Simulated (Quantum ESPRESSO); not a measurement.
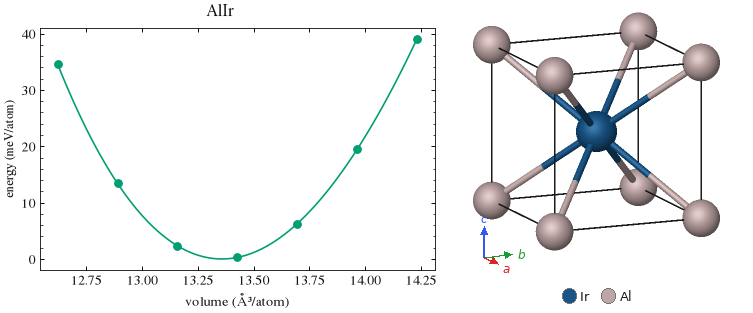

The figure shows the energy against volume for AlIr, space group Pm-3m (No. 221). The conventional cell is drawn beside the plot.

Starting cell:
```
CELL_PARAMETERS angstrom
2.99455 0.00000 0.00000
0.00000 2.99455 0.00000
0.00000 0.00000 2.99455
ATOMIC_POSITIONS crystal
Ir 0.50000 0.50000 0.50000
Al 0.00000 0.00000 0.00000
```

Computed with Quantum ESPRESSO 7.5: plane-wave DFT, no spin polarisation; energies at scaled volumes of the given cell, shape and fractions fixed, counted from the fit's minimum, third-order Birch-Murnaghan fit. Level: PBEsol.

k mesh 9×9×9; occupations Fermi–Dirac; smearing width 0.05 eV; potentials GBRV 1.5 PBEsol; wave cutoff 612.3 eV; density cutoff 4898 eV.

This calculation gives: equilibrium volume 13.36 Å³/atom and bulk modulus 246 GPa.

Now Ir is replaced by Rh on all its sites, which gives AlRh in the same structure. How do these quantities change?

The equilibrium volume falls from 13.36 to 13.13 Å³/atom (−1.7 %) and the bulk modulus falls from 246 to 213 GPa (−13 %).

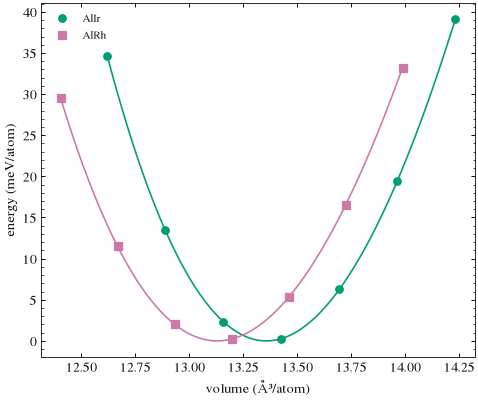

The two results together.

V0 and the bulk modulus come from third-order Birch–Murnaghan fits.

Time and hardware: of two timed runs behind this (PBEsol equation of state; inputs of 2 atoms), the shorter needed 39 s of wall time and the longer 49 s, on 2 MPI ranks of Arm Neoverse V1 or Intel Xeon Platinum 8375C (Ice Lake). Launch command: `OMP_NUM_THREADS=1 mpirun -n 2 pw.x -nk 2 -in pw.in > pw.out`. The hosts were shared with other jobs.
